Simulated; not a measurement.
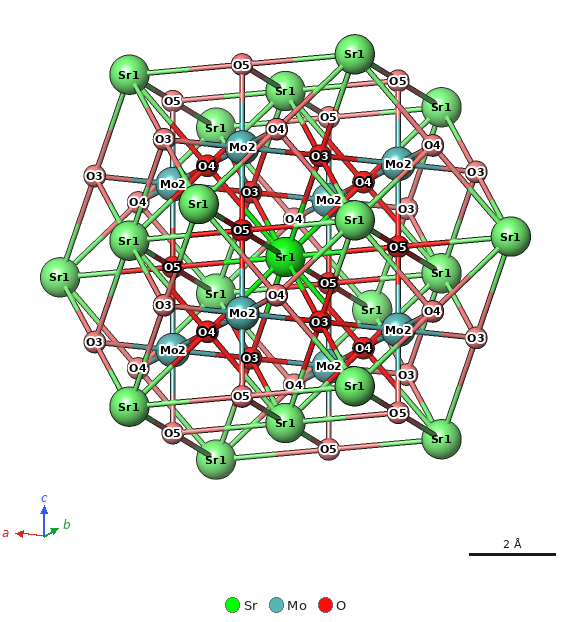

The structure of run A (ball-and-stick view of the cell of the calculation, seen at an oblique angle; neighbours outside the cell are drawn fainter; atoms are numbered from 1 in the order of the input).

## From SrMoO3 to BaVO3

System: SrMoO3 (5 atoms in the cell).
Method of run A: DFT PBE, scalar-relativistic, plane waves, PAW, spin-polarised.
System of run B: BaVO3 (5 atoms in the cell).

On run A: The structure was made by swapping elements on the sites of another compound; it need not be a known phase. On run B: The structure was made by swapping elements on the sites of another compound; it need not be a known phase. It belongs to a series of runs on one base structure; here: Sr -> Ba on all its sites, cell and atoms relaxed. Text and figures count atoms from 1; the logs count them from 0 in places.

## Input file, run A
```yaml
crystal:
  lattice:
    - [3.9984125422, 0.0, 0.0]
    - [0.0, 3.9984125422, 0.0]
    - [0.0, 0.0, 3.9984125422]
  atoms:
    - { symbol: Sr, position: [0.5, 0.5, 0.5] }
    - { symbol: Mo, position: [0.0, 0.0, 0.0], spin: 0.27 }
    - { symbol: O, position: [0.5, 0.0, 0.0] }
    - { symbol: O, position: [0.0, 0.5, 0.0] }
    - { symbol: O, position: [0.0, 0.0, 0.5] }
basis:
  ecutwfc: 420
kpoints:
  mp_grid: { grid: [10, 10, 10] }
hamiltonian:
  xc: pbe
scf:
  occupations: { method: gaussian, width: 0.1 }
output:
  forces: true
  stress: true
  eigenvalues: true
  populations: true
magnetization:
  spin_polarized: true
relax:
  adjacent_minimum: "off"
  f_tol: 0.01
  max_steps: 60
  cell: { stress_tol: 0.1 }
```

Command:
```bash
dft run input.yaml --threads 1 --pin off --max-ram 2560MiB --backend cpu --events-out ev --progress --plain --runs-dir out
```

Hardware: 1 thread of Intel Xeon @ 2.50GHz (Skylake/Cascade Lake), 64 GiB of memory available, shared host.

## Output, shortened to warnings, some set-up lines, iterations and results (run A)
```
WARN: the starting moments were not kept: the SCF closed with an absolute magnetisation of 1.5e-6 μB, where they sum to 0.27 μB in size (1 site). That is at most 0.1 of that sum. Measured as dr2_m measures the in/out step, that magnetisation stands 5.6e-13 eV from none, at or under the dr2_threshold of 1.0e-7 eV: it is no larger than a step whose dr2_m would equal this threshold. The system may …
Basis set: ecut = 420 eV, 1237 PW (Γ), exchange–correlation on 54×54×54 points (8 copies of the dense FFT grid, shifted against one another)
Symmetry: 48 space group operations
k-points: 56 of 1000
Initial density: superposition of atomic densities (chi_scale 0.1, normalization cell, long waves kept (reshape's long-wave potential 0.00 eV rms))
[...]
SCF iter   1: F=—  HF=-10208.249698 eV  |F-HF|=—  |Δ(HF+E_count)|=         —  Δρ=3.77e-2 (↑3.77e-2 ↓3.63e-2)  dr2=5.70e0  dr2_m=1.85e-3  M=0.245 μB ∫|m|=0.248 μB  β_m=0.30  …
SCF iter   2: F=—  HF=-10207.898064 eV  |F-HF|=—  |Δ(HF+E_count)|=   3.52e-1  Δρ=2.66e-2 (↑2.66e-2 ↓2.59e-2)  dr2=2.99e0  dr2_m=9.39e-4  M=0.237 μB ∫|m|=0.239 μB  β_m=0.62  …
SCF iter   3: F=—  HF=-10207.081773 eV  |F-HF|=—  |Δ(HF+E_count)|=   8.16e-1  Δρ=7.03e-3 (↑7.03e-3 ↓6.71e-3)  dr2=1.93e-1  dr2_m=6.93e-5  M=0.214 μB ∫|m|=0.216 μB  β_m=0.67  …
SCF iter   4: F=—  HF=-10207.048463 eV  |F-HF|=—  |Δ(HF+E_count)|=         —  Δρ=4.03e-3 (↑3.28e-3 ↓4.03e-3)  dr2=3.86e-2  dr2_m=6.30e-4  M=0.165 μB ∫|m|=0.167 μB  β_m=0.67  …
SCF iter   5: F=—  HF=-10207.061133 eV  |F-HF|=—  |Δ(HF+E_count)|=   1.27e-2  Δρ=2.29e-3 (↑1.94e-3 ↓2.29e-3)  dr2=1.01e-2  dr2_m=4.59e-4  M=0.141 μB ∫|m|=0.142 μB  β_m=0.84  …
[... 21 lines ...]
SCF iter   2: F=—  HF=-10207.063347 eV  |F-HF|=—  |Δ(HF+E_count)|=   2.49e-6  Δρ=1.90e-6 (↑1.77e-6 ↓1.90e-6)  dr2=4.09e-9  dr2_m=5.24e-11  M=0.000 μB ∫|m|=0.000 μB  β_m=0.43  …
SCF iter   3: F=—  HF=-10207.063347 eV  |F-HF|=—  |Δ(HF+E_count)|=  2.00e-11  Δρ=1.22e-6 (↑1.13e-6 ↓1.22e-6)  dr2=9.06e-10  dr2_m=5.03e-11  M=0.000 μB ∫|m|=0.000 μB  β_m=0.71 …
SCF iter   4: F=-10207.063347 eV  HF=-10207.063347 eV  |F-HF|=2.36e-11  |Δ(HF+E_count)|=  9.37e-10  Δρ=2.78e-7 (↑2.78e-7 ↓1.66e-7)  dr2=5.88e-11  dr2_m=6.10e-12  M=0.000 μB …
SCF 3 converged in 4 iterations: F = -10207.063347 eV  dr2 = 5.88e-11
relax step   3: F+E_penalty+E_count = -10207.06334693 eV  Δ(F+E_penalty+E_count) = +2.001e-4 eV  max|allowed force component| = 3.826e-30 eV/Å  Δτ_max = 0.0000 Å  P = +0.026 …
basis re-selected at this cell: Δ(F+E_penalty+E_count) = +2.001e-4 eV, ΔP = -0.008 GPa vs the last step (what re-selecting the basis moved, of the pressure what is left beyond the Pulay correction that the steps carried, after the strain that the cell walked since its last selection, with what the …
SCF converged after 4 iterations
Magnetization: 0.0000 μB (21.0000 up, 21.0000 down)
Absolute magnetization: 0.0000 μB (∫|ρ↑−ρ↓|, with the PAW one-centre terms)
Spin contamination: 0.0000 ħ² per cell (⟨S²⟩ above its minimum at these occupations)
Per-site moments (μB) at R_I (Å): [(3.099932937482932e-8, 1.1657534318502087), (2.2296288506331572e-5, 0.8243121568527725), (2.1693738848513376e-6, 0.8243121568527725), (2.1693738847763e-6, 0.8243121568527725), (2.169373884912804e-6, 0.8243121568527725)]
Free energy (F): -10207.063347 eV
Harris-Foulkes:  -10207.063347 eV  (|F-HF|=2.36e-11)
Internal energy: -10207.049176 eV  (E = F + TS)
E sigma→0 (E₀):  -10207.056261 eV
Entropy (-TS):   -0.014171 eV (-2.834 meV/atom)
Fermi energy:    13.566272 eV
--- Per-component energies (eV) ---
  E_band       = -180.882079
  E_kinetic    = 1212.452530
  E_local      = -2679.434080  (includes V_loc(G=0)·N_el)
  E_nonlocal   = 487.265173
  E_hartree    = 882.051564
  E_xc         = -579.075005
  E_vxc        = -674.813992  (∫ρ·V_xc dr)
  E_paw        = -6369.312528  (= ΣΔE_a)
  E_vpaw       = -290.462653  (= ΣTr[D̂ρ^β])
  E_aug_tail   = 0.007464  (compensation charges beyond the density's cutoff)
  E_ewald      = -3161.004292
  E_smearing   = -0.014171  (= −TS)
  E_closure    = 0.000000  (closes the sum)
  Σ components = -10207.063347   (vs F -10207.063347, Δ=0.00e0)
--- Forces (eV/Å), atoms counted from 1 ---
  atom   1  Sr    -0.00000000    -0.00000000     0.00000000
  atom   2  Mo    -0.00000000     0.00000000     0.00000000
  atom   3  O      0.00000000     0.00000000    -0.00000000
  atom   4  O      0.00000000    -0.00000000     0.00000000
  atom   5  O      0.00000000     0.00000000     0.00000000
  max |Σ_I F_I| component: 3.62e-30 eV/Å
--- Stress (GPa, compression-positive) ---
        0.025502      -0.000000       0.000000
       -0.000000       0.025502       0.000000
        0.000000       0.000000       0.025502
  P = ⅓ Tr σ = 0.0255 GPa (0.255 kbar)
[...]
```

The input of run B differs as follows (lines with − go, lines with + come):
```diff
-    - [3.9984125422, 0.0, 0.0]
-    - [0.0, 3.9984125422, 0.0]
-    - [0.0, 0.0, 3.9984125422]
+    - [3.9506056393, 0.0, 0.0]
+    - [0.0, 3.9506056393, 0.0]
+    - [0.0, 0.0, 3.9506056393]
-    - { symbol: Sr, position: [0.5, 0.5, 0.5] }
-    - { symbol: Mo, position: [0.0, 0.0, 0.0], spin: 0.27 }
+    - { symbol: Ba, position: [0.5, 0.5, 0.5] }
+    - { symbol: V, position: [0.0, 0.0, 0.0], spin: 0.54 }
```

What does this change do to the results?

The total energies belong to different systems, so their difference says nothing on which is more stable or more accurate. The net moment of the cell goes from 0.00 to 0.37 μB. The volume per atom goes from 12.77 to 12.32 Å³. The SCF takes 28 iterations over all geometry steps against 25.

## Output, shortened to warnings, some set-up lines, iterations and results (run B)
```
Basis set: ecut = 420 eV, 1213 PW (Γ), exchange–correlation on 54×54×54 points (8 copies of the dense FFT grid, shifted against one another)
Symmetry: 48 space group operations
k-points: 56 of 1000
Initial density: superposition of atomic densities (chi_scale 0.1, normalization cell, long waves kept (reshape's long-wave potential 0.00 eV rms))
[...]
SCF iter   1: F=—  HF=-10571.238071 eV  |F-HF|=—  |Δ(HF+E_count)|=         —  Δρ=2.90e-2 (↑2.90e-2 ↓2.58e-2)  dr2=2.25e0  dr2_m=8.64e-3  M=0.422 μB ∫|m|=0.474 μB  β_m=0.30  …
SCF iter   2: F=—  HF=-10570.552539 eV  |F-HF|=—  |Δ(HF+E_count)|=   6.86e-1  Δρ=1.91e-2 (↑1.91e-2 ↓1.76e-2)  dr2=1.14e0  dr2_m=3.89e-3  M=0.422 μB ∫|m|=0.475 μB  β_m=0.57  …
SCF iter   3: F=—  HF=-10570.158633 eV  |F-HF|=—  |Δ(HF+E_count)|=   3.94e-1  Δρ=6.20e-3 (↑6.03e-3 ↓6.20e-3)  dr2=1.29e-1  dr2_m=1.17e-4  M=0.415 μB ∫|m|=0.469 μB  β_m=0.78  …
SCF iter   4: F=—  HF=-10570.182881 eV  |F-HF|=—  |Δ(HF+E_count)|=         —  Δρ=2.24e-3 (↑2.24e-3 ↓2.12e-3)  dr2=7.61e-3  dr2_m=5.37e-4  M=0.391 μB ∫|m|=0.437 μB  β_m=0.78  …
SCF iter   5: F=—  HF=-10570.182613 eV  |F-HF|=—  |Δ(HF+E_count)|=   2.68e-4  Δρ=1.08e-3 (↑8.80e-4 ↓1.08e-3)  dr2=2.11e-3  dr2_m=1.95e-4  M=0.383 μB ∫|m|=0.426 μB  β_m=0.89  …
[... 24 lines ...]
SCF iter   4: F=—  HF=-10570.182025 eV  |F-HF|=—  |Δ(HF+E_count)|=   1.16e-9  Δρ=3.66e-7 (↑3.66e-7 ↓2.30e-7)  dr2=1.65e-10  dr2_m=3.81e-12  M=0.367 μB ∫|m|=0.405 μB  β_m=0.82 …
SCF iter   5: F=—  HF=-10570.182025 eV  |F-HF|=—  |Δ(HF+E_count)|=   1.04e-9  Δρ=2.16e-7 (↑1.97e-7 ↓2.16e-7)  dr2=1.45e-10  dr2_m=1.01e-13  M=0.367 μB ∫|m|=0.405 μB  β_m=0.91 …
SCF iter   6: F=-10570.182025 eV  HF=-10570.182025 eV  |F-HF|=2.18e-11  |Δ(HF+E_count)|=  2.33e-10  Δρ=1.40e-7 (↑1.40e-7 ↓9.99e-8)  dr2=2.48e-11  dr2_m=3.33e-13  M=0.367 μB …
SCF 3 converged in 6 iterations: F = -10570.182025 eV  dr2 = 2.48e-11
relax step   3: F+E_penalty+E_count = -10570.18202500 eV  Δ(F+E_penalty+E_count) = +3.379e-4 eV  max|allowed force component| = 3.421e-29 eV/Å  Δτ_max = 0.0000 Å  P = -0.016 …
basis re-selected at this cell: Δ(F+E_penalty+E_count) = +3.379e-4 eV, ΔP = -0.008 GPa vs the last step (what re-selecting the basis moved, of the pressure what is left beyond the Pulay correction that the steps carried, after the strain that the cell walked since its last selection, with what the …
SCF converged after 6 iterations
Magnetization: 0.3675 μB (20.6837 up, 20.3163 down)
Absolute magnetization: 0.4054 μB (∫|ρ↑−ρ↓|, with the PAW one-centre terms)
Spin contamination: 0.0029 ħ² per cell (⟨S²⟩ above its minimum at these occupations)
Per-site moments (μB) at R_I (Å): [(-0.00022361476852389997, 1.151854117826994), (0.29521042288694177, 0.814483857653116), (-0.005452549356277103, 0.814483857653116), (-0.005452549356276957, 0.814483857653116), (-0.00545254935627712, 0.814483857653116)]
Free energy (F): -10570.182025 eV
Harris-Foulkes:  -10570.182025 eV  (|F-HF|=2.18e-11)
Internal energy: -10570.174853 eV  (E = F + TS)
E sigma→0 (E₀):  -10570.178439 eV
Entropy (-TS):   -0.007172 eV (-1.434 meV/atom)
Fermi energy:    12.635542 eV
--- Per-component energies (eV) ---
  E_band       = -159.426097
  E_kinetic    = 1031.949706
  E_local      = -2373.984002  (includes V_loc(G=0)·N_el)
  E_nonlocal   = 150.736263
  E_hartree    = 976.926717
  E_xc         = -522.979870
  E_vxc        = -587.657156  (∫ρ·V_xc dr)
  E_paw        = -6808.891217  (= ΣΔE_a)
  E_vpaw       = -334.331946  (= ΣTr[D̂ρ^β])
  E_aug_tail   = 0.007527  (compensation charges beyond the density's cutoff)
  E_ewald      = -3023.939977
  E_smearing   = -0.007172  (= −TS)
  E_closure    = -0.000000  (closes the sum)
  Σ components = -10570.182025   (vs F -10570.182025, Δ=0.00e0)
--- Forces (eV/Å), atoms counted from 1 ---
  atom   1  Ba     0.00000000    -0.00000000     0.00000000
  atom   2  V     -0.00000000     0.00000000     0.00000000
  atom   3  O     -0.00000000     0.00000000     0.00000000
  atom   4  O      0.00000000     0.00000000    -0.00000000
  atom   5  O      0.00000000     0.00000000     0.00000000
  max |Σ_I F_I| component: 3.93e-29 eV/Å
--- Stress (GPa, compression-positive) ---
       -0.015984      -0.000000      -0.000000
       -0.000000      -0.015984      -0.000000
       -0.000000      -0.000000      -0.015984
  P = ⅓ Tr σ = -0.0160 GPa (-0.160 kbar)
[...]
```

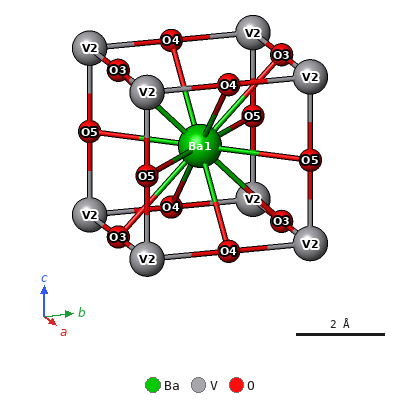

The input structure of run B (ball-and-stick view of the cell of the calculation, seen slightly off an axis; atoms are numbered from 1 in the order of the input).

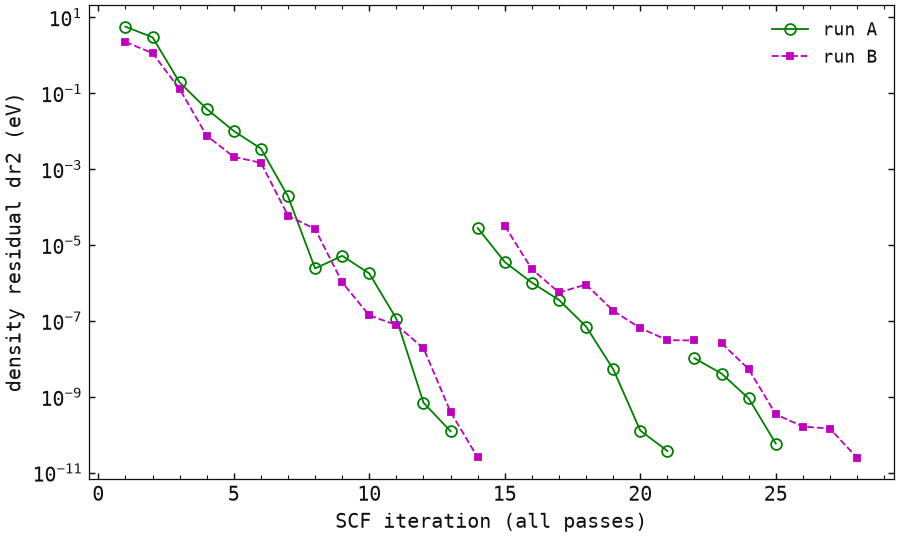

Convergence of the two runs: density residual dr2 against the SCF iteration. A break in a curve parts two SCF passes. Run A takes 25 iterations in all, and run B takes 28.

## The two runs side by side

| quantity | run A | run B |
| --- | --- | --- |
| outcome | converged | converged |
| free energy per atom (eV) | −2041.4127 | −2114.0364 |
| energy per atom, smearing taken to zero (eV) | −2041.4113 | −2114.0357 |
| gap on the mesh (eV) | 0.00 | 0.00 |
| net moment of the cell (μB) | 0.00 | 0.37 |
| absolute moment of the cell (μB) | 0.00 | 0.41 |
| pressure (GPa) | 0.03 | −0.02 |
| volume per atom (Å³) | 12.77 | 12.32 |
| largest force (eV/Å) | 0.000 | 0.000 |
| SCF iterations | 25 | 28 |
| irreducible k-points | 56 | 56 |
| wall time (shared host) | 45 s | 49 s |

For run A: Warnings: some starting moments were not kept.
